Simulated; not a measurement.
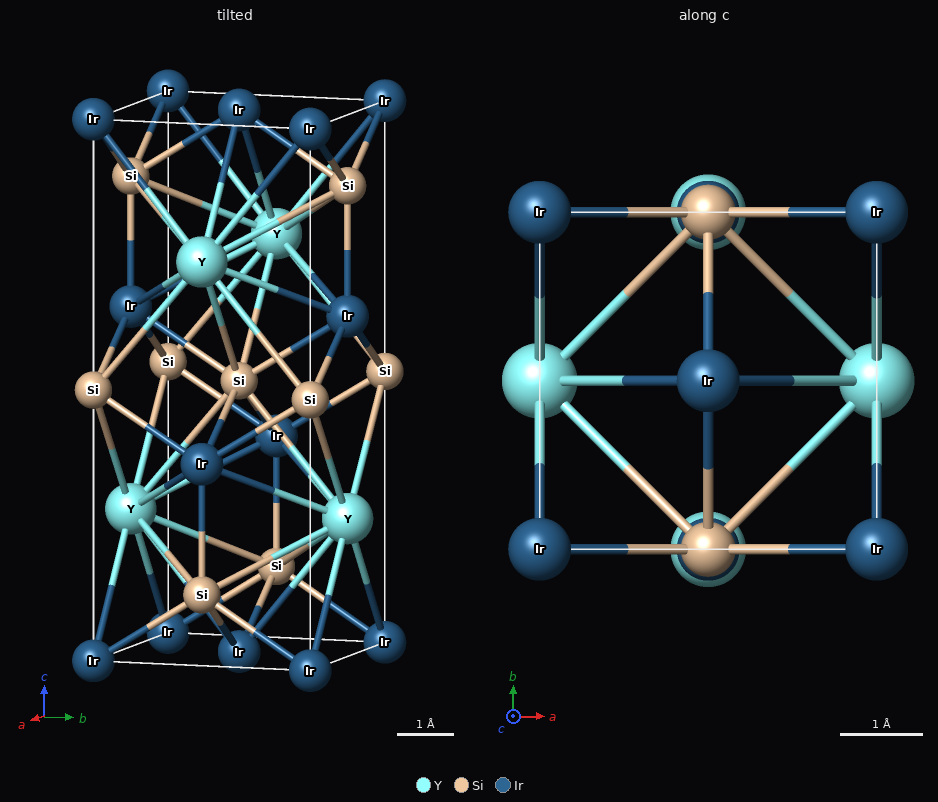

Ball-and-stick drawing of the structure, looking slightly off an axis and along the c axis. Atoms at the boundary of the conventional unit cell (the box) are drawn once for each face, edge or corner they touch.

YSi2Ir2, space group P4/nmm (No. 129), a = 4.133 Å, b = 4.133 Å, c = 9.847 Å, α = 90.00°, β = 90.00°, γ = 90.00°. The cell started as a measured structure from the Crystallography Open Database. Earlier steps of the study may have refined or changed the cell and positions. A calculation with the program used it as input.

This one geometry was computed with an electronic-structure code (DFT, plane waves, PAW) at four levels of theory: LDA, r2SCAN, PBE with spin-orbit coupling and PBE.

### Which level gives the highest pressure at this volume, and what does that say about its equilibrium volume?

Highest: PBE with spin-orbit coupling (-0.2 GPa) and PBE (0.0 GPa), which points to the largest equilibrium volume. Lowest, with the smallest volume: LDA (-8.7 GPa). Levels within 0.5 GPa of each other can't be told apart.

### How does the band gap change with the level of theory?

All levels give a metal.

### Collect the results in a table.

| level | cutoff (eV) | k-mesh of the run's cell | gap (eV) | pressure (GPa) |
| --- | --- | --- | --- | --- |
| LDA | 420 | 10×10×4 | metal | -8.7 |
| r2SCAN | 500 | 10×10×4 | metal | -2.8 |
| PBE with spin-orbit coupling | 420 | 10×10×4 | metal | -0.2 |
| PBE | 420 | 10×10×4 | metal | 0.0 |

Gaps are taken on the k-mesh or band path of each run.

Wall-clock times with 10 atoms in the input: PBE single point, 2.8 min; LDA single point, 2.9 min; r2SCAN single point, 3.9 min; PBE single point with spin-orbit coupling, 11 min. They ran on 2 threads of Arm Neoverse V1. Launch command: `dft run input.yaml --threads 2 --pin off --max-ram 5120MiB --backend cpu --events-out ev --progress --plain --runs-dir out`. The times give a sense of scale, and aren't a controlled comparison. The hosts were shared, so the times are rough. The program was a development build.
